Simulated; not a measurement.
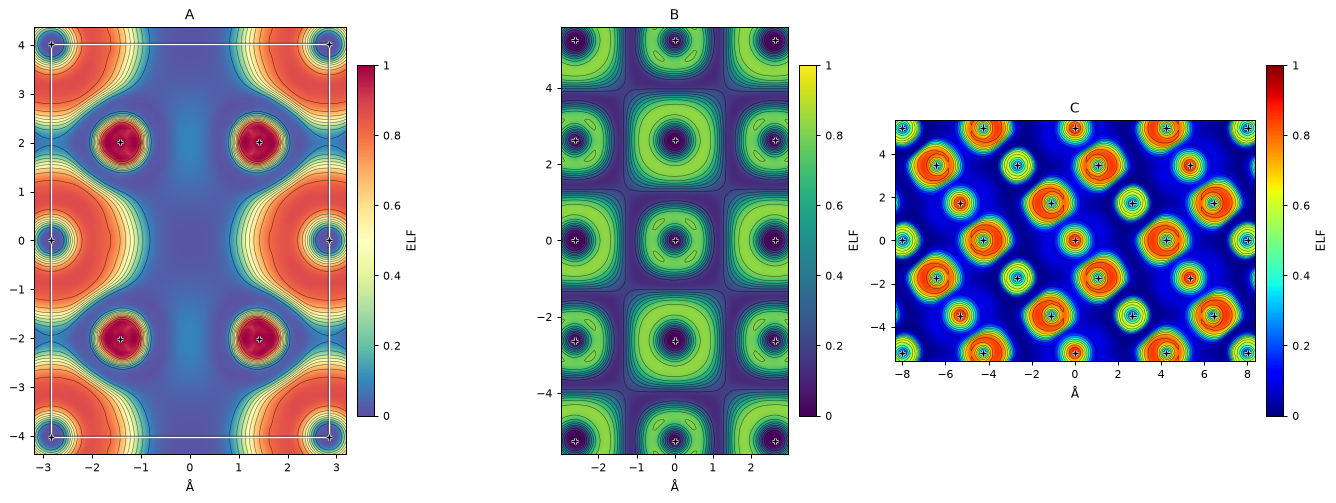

The electron localisation function of 3 systems, each on a plane through atoms (crosses mark nuclei in the plane).

Computed with Kohn-Sham DFT of a periodic cell, PBE, built-in PAW.

System 1: Li$_{2}$S, the (101) plane of the conventional cell. Space group Fm-3m.

```
CELL_PARAMETERS angstrom
5.68900 0.00000 0.00000
0.00000 5.68900 0.00000
0.00000 0.00000 5.68900
ATOMIC_POSITIONS crystal
S 0.00000 0.00000 0.00000
S 0.50000 0.50000 0.00000
S 0.50000 0.00000 0.50000
S 0.00000 0.50000 0.50000
Li 0.75000 0.25000 0.25000
Li 0.25000 0.75000 0.25000
Li 0.25000 0.25000 0.75000
Li 0.75000 0.75000 0.75000
Li 0.25000 0.25000 0.25000
Li 0.75000 0.75000 0.25000
Li 0.75000 0.25000 0.75000
Li 0.25000 0.75000 0.75000
```

System 2: ZrS, the (100) plane of the conventional cell. Space group Fm-3m.

```
CELL_PARAMETERS angstrom
5.25000 0.00000 0.00000
0.00000 5.25000 0.00000
0.00000 0.00000 5.25000
ATOMIC_POSITIONS crystal
Zr 0.00000 0.00000 0.00000
Zr 0.50000 0.50000 0.00000
Zr 0.50000 0.00000 0.50000
Zr 0.00000 0.50000 0.50000
S 0.50000 0.00000 0.00000
S 0.00000 0.50000 0.00000
S 0.00000 0.00000 0.50000
S 0.50000 0.50000 0.50000
```

System 3: NaFeO$_{2}$, the (110) plane of the conventional cell. Space group R-3m; a cell that goes back to a database of computed crystals (as listed there, or changed since), not necessarily the ambient phase; computed pressure about 5 GPa in this cell; spin-polarised.

### Match each panel to its system.

Panel A is system 1, Li$_{2}$S: the plane holds S and Li. Li–S (2.46 Å): the ELF peaks at about 0.85 in the valence shell of S, 0.9 Å from its nucleus, and falls to about 0.05 next to Li: an ionic contact with no shared pair. Panel B is system 2, ZrS: the plane holds Zr and S. Zr–S (2.62 Å): the ELF peaks at about 0.85 in the valence shell of S, 0.8 Å from its nucleus, and is about 0.25 at the midpoint; no localised pair shows between them. Panel C is system 3, NaFeO$_{2}$: the plane holds Fe, Na and O. Fe–O (2.06 Å): the ELF peaks at about 0.80 in the valence shell of O, 0.6 Å from its nucleus, and is about 0.20 at the midpoint; no shared electron pair shows on this line.

Wall time of the runs: PBE single point (2 runs, 2 to 3 atoms), 0.75 to 1.1 s each; PBE band structure (4 atoms), 8.3 s. They ran on 2 threads of various Arm Neoverse and Intel Xeon processors. Launch command: `dft run input.yaml --threads 2 --pin off --max-ram 5632MiB --backend cpu --events-out ev --progress --plain --runs-dir out`. Each time covers all that its run computed. The hosts were shared, so the times are rough. The program was a development build.
